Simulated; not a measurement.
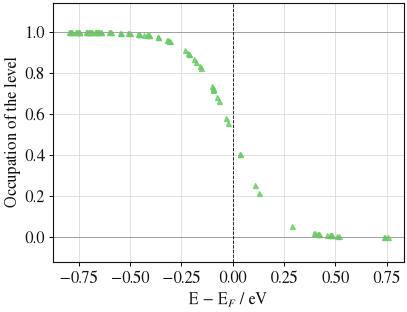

Occupations of the one-electron levels of the k mesh against their energy, from a run on Hg, space group P2_1/m (No. 11), 2 atoms in the cell, with the program.

Question: Name the smearing function and its width.

Answer: Fermi-Dirac smearing with a width of 0.1 eV. The occupations stay between 0 and 1 and have long exponential tails; the slope at the Fermi level is 1/(4 × width).

The run behind this (2 atoms in its input) took 13 s of wall time on one thread of Intel Xeon 6975P-C (Granite Rapids). The host was shared, and the program was a development build.
